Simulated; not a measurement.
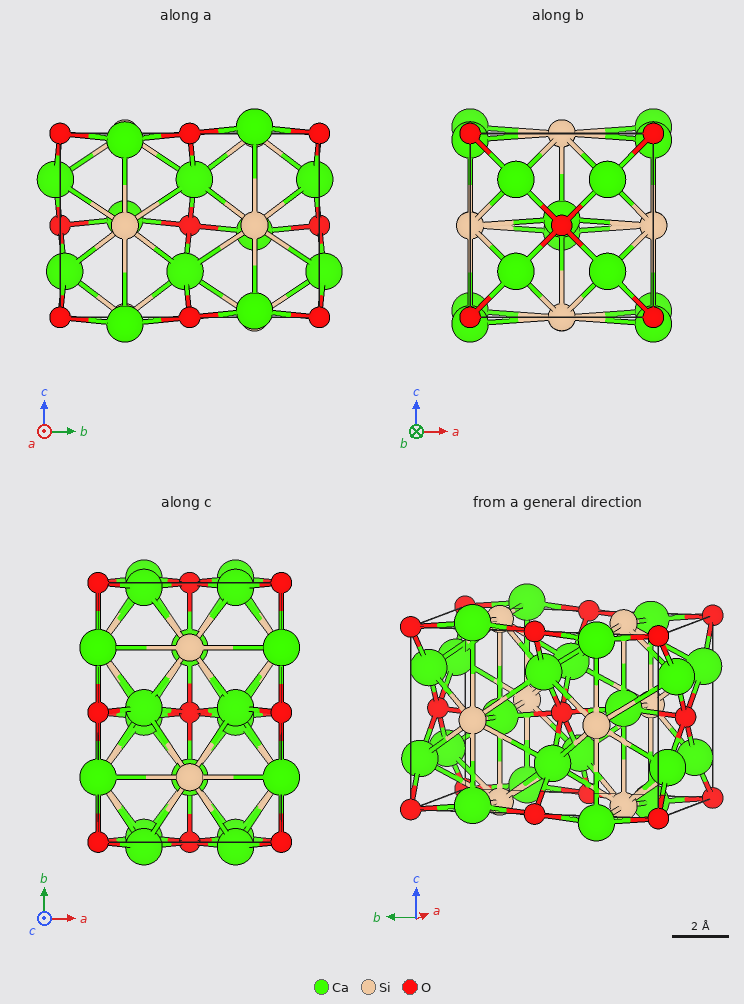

We look at a ball-and-stick model of the crystal along the a axis, along the b axis, along the c axis and from a general direction. The conventional unit cell is drawn as a box.

Size of the cell: a = 6.636 Å, b = 9.388 Å, c = 6.658 Å, α = 90.00°, β = 90.00°, γ = 90.00°.

Read off the composition.

Ca₃SiO. The cell holds 12 Ca, 4 Si, 4 O, counting shared atoms by their share.

What are the crystal system and the lattice centring?

Body-centred orthorhombic.

What space-group symmetry does the structure have?

Imma (No. 74), with Ca on 4e, Ca on 8g, Si on 4e and O on 4a.

What is O bonded to?

Six Ca in an octahedral arrangement at about 2.4 Å.

How far does the bonding extend?

The bonds build a three-dimensional framework.

Origin of the cell: a structure listed in the Materials Project. Earlier steps of the study may have refined or changed the cell and positions. A calculation with the program used it as input.

Run time: the PBE band structure behind this (10 atoms in its input) needed 12 s on 4 threads of Arm Neoverse V2, with a peak memory of 0.82 GiB. The host was shared with other jobs. The program was a development build.
